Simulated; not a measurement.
**Zr6O11 (cell with a defect): density, localisation and related maps**

The calculation's input:

```
crystal:
  lattice:
    - [4.0311985916, 4.0311985916, 0.0]
    - [2.0155992958, 2.0155992958, 5.3802048296]
    - [8.0623971832, -4.0311985916, 0.0]
  atoms:
    - { symbol: Zr, position: [0.0, 0.0, 0.0] }
    - { symbol: Zr, position: [0.3333333333, 0.0, 0.3333333333] }
    - { symbol: Zr, position: [0.6666666667, 0.0, 0.6666666667] }
    - { symbol: Zr, position: [0.0833333333, 0.5, 0.8333333333] }
    - { symbol: Zr, position: [0.4166666667, 0.5, 0.1666666667] }
    - { symbol: Zr, position: [0.75, 0.5, 0.5] }
    - { symbol: O, position: [0.5345146298, 0.5976374071, 0.3333333333] }
    - { symbol: O, position: [0.8678479631, 0.5976374071, 0.6666666667] }
    - { symbol: O, position: [0.7988187035, 0.4023625929, 0.0] }
    - { symbol: O, position: [0.1321520369, 0.4023625929, 0.3333333333] }
    - { symbol: O, position: [0.4654853702, 0.4023625929, 0.6666666667] }
    - { symbol: O, position: [1.2011812965, 0.5976374071, 1.0] }
    - { symbol: O, position: [0.2154853702, 0.9023625929, 0.1666666667] }
    - { symbol: O, position: [0.5488187035, 0.9023625929, 0.5] }
    - { symbol: O, position: [0.2845146298, 0.0976374071, 0.8333333333] }
    - { symbol: O, position: [0.6178479631, 0.0976374071, 0.1666666667] }
    - { symbol: O, position: [0.9511812965, 0.0976374071, 0.5] }
basis:
  ecutwfc: 420
kpoints:
  mp_grid: { grid: [4, 4, 4] }
hamiltonian:
  xc: pbe
scf:
  occupations: { method: gaussian, width: 0.05 }
output:
  forces: true
  stress: true
  eigenvalues: true
  write_density: true
  write_potential: true
  elf: true
  volumetric_format: npy
relax:
  adjacent_minimum: "off"
  f_tol: 0.02
  max_steps: 50
```

Command:

```sh
dft run input.yaml --threads 4 --pin off --max-ram 9216MiB --backend cpu --events-out ev --progress --plain --runs-dir out
```

The fields are those of the relaxed geometry.

Computed with DFT PBE, scalar-relativistic, plane waves, PAW.

Core electrons are frozen (PAW), and the valence fields are smoothed inside the atomic spheres.

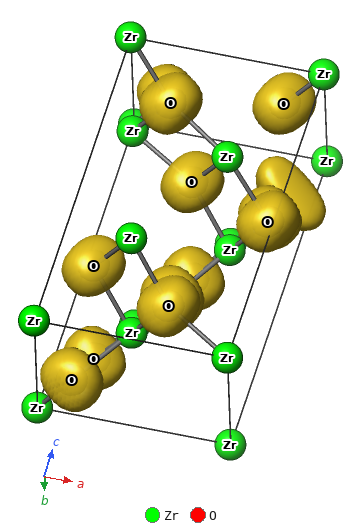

Figure 1. Isosurface of the electron localisation function at 0.75 (yellow), seen at an oblique angle. Only the valence region is drawn (cores and ρ < 0.01 e/Å³ removed). Sticks mark near contacts.

> Identify the bonds, lone pairs and shells in this picture.

The ELF exceeds this value in eleven regions wrapped around O (the valence shell of each) and one pocket between the atoms, centred on no nucleus (multi-centre or interstitial), counted in one cell of 17 atoms. Any copies at cell faces, edges or corners count once. Along the contacts the grid gives the following. Zr–O (2.05 Å): the ELF peaks at about 0.80 in the valence shell of O, 0.6 Å from its nucleus, and drops to about 0.25 between the two atoms: no localised pair shows between them. Zr–O (2.10 Å): the ELF peaks at about 0.85 in the valence shell of O, 0.6 Å from its nucleus, and drops to about 0.20 between the two atoms (no localised pair shows between them).

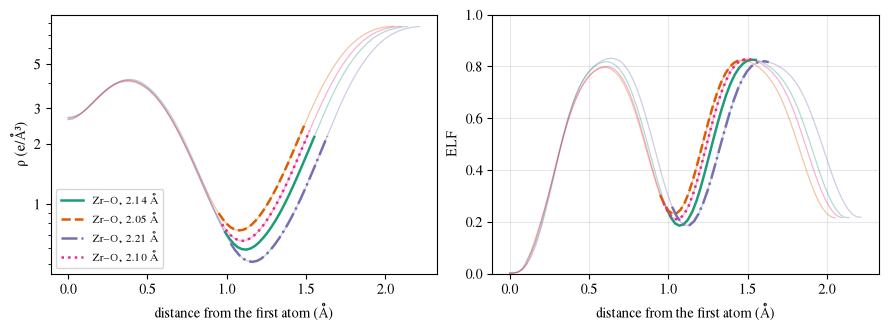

Figure 2. Valence electron density and ELF along straight lines between neighbouring atoms. Thin, pale parts lie inside the atomic spheres.

> Compare the contacts.

Zr–O (2.14 Å): ρ is about 0.61 e/Å³ halfway; the ELF peaks at about 0.85 in the valence shell of O, 0.6 Å from its nucleus, and drops to about 0.20 between the two atoms: no shared electron pair shows on this line.
Zr–O (2.05 Å): the density is about 0.76 e/Å³ at the midpoint; the ELF peaks at about 0.80 in the valence shell of O, 0.6 Å from its nucleus, and drops to about 0.25 between the two atoms (no shared electron pair shows on this line).
Zr–O (2.21 Å): the density is about 0.53 e/Å³ at the midpoint; the ELF peaks at about 0.80 in the valence shell of O, 0.6 Å from its nucleus, and drops to about 0.20 between the two atoms; no localised pair shows between them.
Zr–O (2.10 Å): ρ at the midpoint is about 0.67 e/Å³; the ELF peaks at about 0.85 in the valence shell of O, 0.6 Å from its nucleus, and drops to about 0.20 between the two atoms (no shared electron pair shows on this line).

> Metal or insulator at this level of theory?

It is gapped, with a Kohn–Sham gap of 0.84 eV at the computed k-points, an upper bound to the gap of this method.

Time and hardware: the PBE relaxation behind this (17 atoms in its input) took 70 s of wall time on 4 threads of Arm Neoverse V2, with a peak memory of 1 GiB. The host was shared, and the program was a development build.
